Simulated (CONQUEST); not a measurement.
## CdTe: 7 runs along one coordinate

System: CdTe (P6₃mc, 8 atoms in the cell).
Method: Kohn-Sham DFT of a periodic cell, PBE, PseudoDojo NC PBE, no spin polarisation (CONQUEST 1.3).

The 7 runs differ only in the geometry, by an even scaling of the cell at fixed fractional positions. The structure derives from a Materials Project entry.

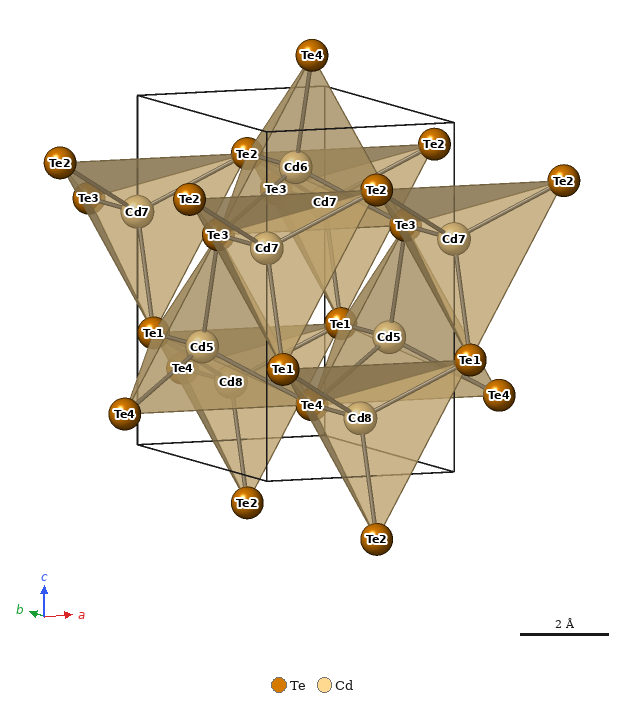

Figure 1. The structure of run 4 (polyhedral view of the cell of the calculation, seen slightly off an axis; polyhedra are completed across the faces of the cell; atoms are numbered from 1 in the order of the input).

**Input of run 4**
```
IO.Title CdTe
IO.Coordinates coords.dat
IO.FractionalAtomicCoords T
IO.Iprint 2
IO.Iprint_init 1
General.NumberOfSpecies 2
General.PseudopotentialType hamann
AtomMove.TypeOfRun static
AtomMove.FullStress T
Grid.PointsAlongX 48
Grid.PointsAlongY 72
Grid.PointsAlongZ 80
DM.SolutionMethod diagon
Diag.MPMesh T
Diag.GammaCentred T
Diag.MPMeshX 6
Diag.MPMeshY 4
Diag.MPMeshZ 4
Diag.kT 0.00183747
minE.SCTolerance 1e-6
SC.MaxIters 100
IO.AtomChargeOutput T
%block ChemicalSpeciesLabel
1 127.600 Te
2 112.410 Cd
%endblock
```

Command:
```bash
OMP_NUM_THREADS=1 Conquest
```

Lattice vectors (Å) and fractional positions of run 4:
```
   4.633267    0.000000    0.000000
   0.000000    7.602432    0.000000
   0.000000    0.000000    8.025054
Te  0.000000  0.874635  0.333333
Te  0.500000  0.874635  0.833333
Te  0.000000  0.374635  0.666667
Te  0.500000  0.374635  0.166667
Cd  0.000000  0.500365  0.333333
Cd  0.500000  0.500365  0.833333
Cd  0.000000  0.000365  0.666667
Cd  0.500000  0.000365  0.166667
```

Run 3 has the same physical settings and fractional positions; its lattice vectors (Å) are:
```
   4.602170    0.000000    0.000000
   0.000000    7.551408    0.000000
   0.000000    0.000000    7.971193
```

**Results, with one run withheld**

| run | volume per atom (Å³) | free energy per atom, from the lowest run given (meV) | pressure (GPa) | gap on the mesh (eV) |
| --- | --- | --- | --- | --- |
| 1 | 33.214 | 45.27 | 4.44 | 1.10 |
| 2 | 33.921 | 28.19 | 3.31 | 1.02 |
| 3 | 34.628 | ? | ? | ? |
| 4 | 35.334 | 6.93 | 1.55 | 0.87 |
| 5 | 36.041 | 1.86 | 0.78 | 0.80 |
| 6 | 36.748 | 0.00 | 0.06 | 0.74 |
| 7 | 37.454 | 1.28 | −0.59 | 0.67 |

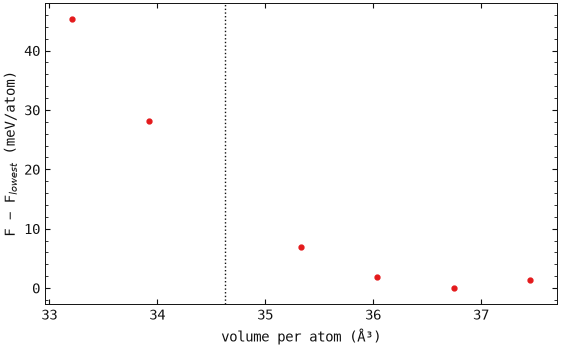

Figure 2. Free energy per atom of the runs given; the dotted line marks run 3.

Fit the runs given and predict run 3.

A cubic polynomial in V^(−2/3) (the Birch–Murnaghan form), fitted to the 6 runs given, misses them by at most 0.06 meV per atom. With x = V^(−2/3) − 0.09276 Å⁻², it reads F = 6.3154 + 5260.3 x + 1.1026e+06 x² − 3.6868e+05 x³ (meV per atom). At run 3 it gives 15.57 meV per atom, and the run itself gives 15.62. The slope of the fit gives a pressure −dF/dV of 2.40 GPa there, and the run prints 2.39 GPa. The fit has its minimum at 36.805 Å³ per atom, where V d²F/dV² gives 34.9 GPa. Cell shape and fractional positions are held, so this is the stiffness under even scaling; the relaxed bulk modulus wasn't computed. The gap on the mesh goes, without turning, from 1.10 eV in run 1 to 0.67 eV in run 7; run 3 has 0.95 eV. These are gaps of this functional on this mesh, which can miss the band edges; they aren't the measured gap.

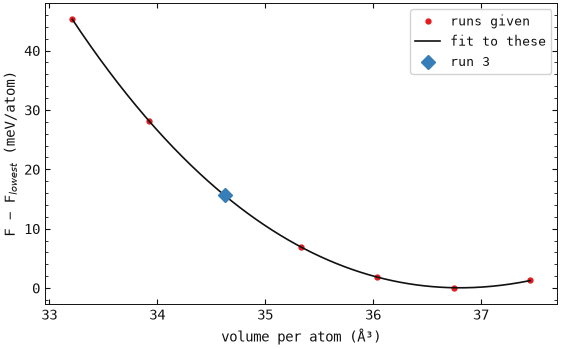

Figure 3. The fit and the withheld run.

**Some lines of the output (run 3)**
```
[...]
          DFT Total Energy                 :     -1120.759424765228232 Ha
          Free Energy (E-TS)               :     -1120.813771891435408 Ha
          DFT Total Energy                 :     -1120.810676875576291 Ha
          Free Energy (E-TS)               :     -1120.812228208375700 Ha
          DFT Total Energy                 :     -1120.812036561157129 Ha
          Free Energy (E-TS)               :     -1120.812091097000575 Ha
          DFT Total Energy                 :     -1120.812087676282772 Ha
          Free Energy (E-TS)               :     -1120.812088618287362 Ha
          DFT Total Energy                 :     -1120.812088465633224 Ha
          Free Energy (E-TS)               :     -1120.812088578899193 Ha
          DFT Total Energy                 :     -1120.812088488054997 Ha
      | Free Energy as E-TS      =     -1120.812088578899193 Ha
      |* DFT total energy        =     -1120.812088488054997 Ha
    force: Average pressure:      2.39334905 GPa
```

Notes: With a small basis of atomic orbitals these values can differ much from converged plane-wave results.

Timing: 7 timed runs behind this (PBE equation of state) needed 45 to 49 s of wall time each (median 47 s), on one thread of Intel Xeon 6975P-C (Granite Rapids). The hosts were shared with other jobs, which can slow a run.
